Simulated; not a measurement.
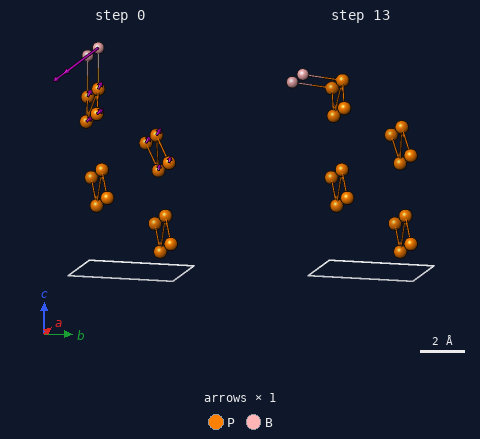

The structure of a slab of composition BP₈ (cut from the Cmce phase) before (left) and after (right) a constrained relaxation, at one scale. The purple arrows give the displacements, at their true length.

Style: ball-and-stick. Shown: the 2 × 1 repeat of the cell, outlined in the plane, without the vacuum, from a free direction.

Case: B put at a top P site. The slab is the (0 0 1) face of P with B on it. 4 atoms are held fixed.

Level of theory: DFT PBEsol, scalar-relativistic, plane waves, PAW. Set-up: plane-wave cutoff 420 eV; k-point mesh 9 × 6 × 1; occupations gaussian; smearing width 0.1 eV; no spin polarisation; dipole correction; atoms relaxed in a fixed cell; force threshold 0.03 eV/Å; at most 70 steps.

Describe what moved and what it gained.

The run was cut off at its time limit before the relaxation converged, so the last structure is only a point on the way. After 13 geometry steps the energy has fallen by 0.766 eV per cell of the calculation. The largest force component left free by the constraints goes from 0.88 to 0.66 eV/Å. The largest move is that of the B atom, 2.15 Å at 53° to the normal (−c side). By element the largest moves are B 2.15 Å, P 0.46 Å. The lattice vectors keep their values. Some distances before and after: P–P 2.155 → 2.228 Å, P–P 2.246 → 2.299 Å, P–P 2.261 → 2.236 Å, P–P 2.233 → 2.251 Å. Bond angles that change, for instance: P–P–B 128.4° → 83.5°, P–P–B 128.4° → 96.5°, P–P–P 93.3° → 99.6°.

Limits of the set-up: the periodic images lie only 3.3 Å apart, so the values are limited by the cell's size.

Timing: the PBEsol relaxation behind this (9 atoms in its input) was stopped at its time limit after 21 min of wall time on one thread of Intel Xeon at 2.5 GHz (Skylake/Cascade Lake), with a peak memory of 0.72 GiB. Launch command: `dft run input.yaml --threads 1 --pin off --max-ram 2560MiB --backend cpu --events-out ev --progress --plain --runs-dir out`. The host was shared with other jobs. The program was a development build.
